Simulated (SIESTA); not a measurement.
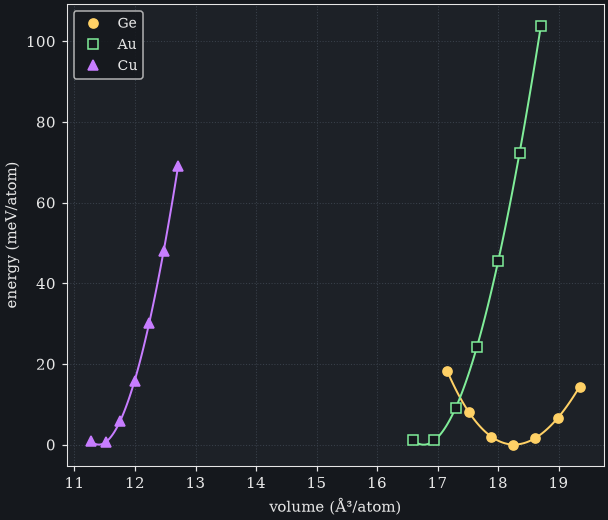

How it was computed, with SIESTA 5.4.2: DFT in numerical atomic orbitals with pseudopotentials, no spin polarisation; energies at scaled volumes of the given cell, shape and fractions fixed, counted from the fit's minimum, third-order Birch-Murnaghan fit. Level: LDA.

occupations Fermi–Dirac; smearing width 0.05 eV; potentials PseudoDojo 0.4 standard, converted to PSML, two zetas on semicore shells.

**Figure.** Energy against volume, with one curve for each element, for Au, Cu and Ge (all in space group Cmcm (No. 63)).

Settings that differ: Ge: k mesh 10×10×6; Au: k mesh 11×11×6; Cu: k mesh 11×11×11.

The fitted equilibrium volumes, smallest first, are Cu 11.403, Au 16.771, Ge 18.265 Å³/atom. The fitted bulk moduli, smallest first, are Ge 78.8, Cu 184.1, Au 187.2 GPa.

Note: mulliken charges mean little with such far-reaching orbitals; short basis over semicore shells (Au, Cu); spin-orbit coupling left out, heavy elements (Au); the atomic fractions, and in a volume scan the shape, are frozen while scaling, which makes layered, chain and framework solids too stiff.

Timing: 3 timed runs behind this (LDA equation of state; inputs of 2 atoms) needed 3.7 to 13 min of wall time each, on one thread of various AMD EPYC, Arm Neoverse and Intel Xeon processors. The hosts were shared, so the times are rough.
